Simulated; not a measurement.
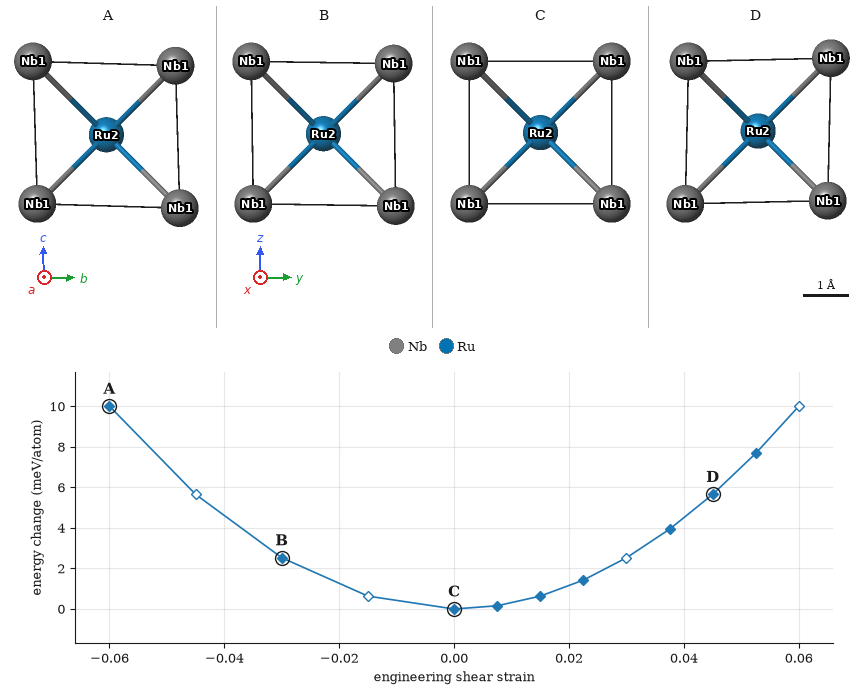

A scan of a crystal of NbRu (Pm-3m): the cell is strained in shear in the yz plane, with the atoms kept at their fractional coordinates. x, y and z are the Cartesian axes of the input. The lettered frames are marked on the plot. Hollow markers are points alike by symmetry, not computed again. Style: ball-and-stick. Shown: the cell of the calculation, along the a axis.

Method: DFT PBEsol, scalar-relativistic, plane waves, PAW. Set-up: plane-wave cutoff 420 eV; k-point mesh 16 × 16 × 16; occupations gaussian; smearing width 0.15 eV; no spin polarisation. Energies (free energies at the smearing named) are counted from the cell as listed in its source, which wasn't relaxed.

**What does the scan show?**

The lowest computed point lies at the strain 0.00 (0.0 meV/atom). The unrelaxed reference is under a pressure of −9.7 GPa. The distortion takes the space group from Pm-3m to Cmmm. At the strain −0.06 the cell of the drawing goes b 3.184 → 3.185 Å, c 3.184 → 3.185 Å, α 90.0° → 93.4°.

Time and hardware: 9 of the runs behind this (PBEsol single point; inputs of 2 atoms) took 5.4 to 26 s of wall time each (median 19 s), on one thread of Arm Neoverse V1. The hosts were shared, so the times are rough. The program was a development build.
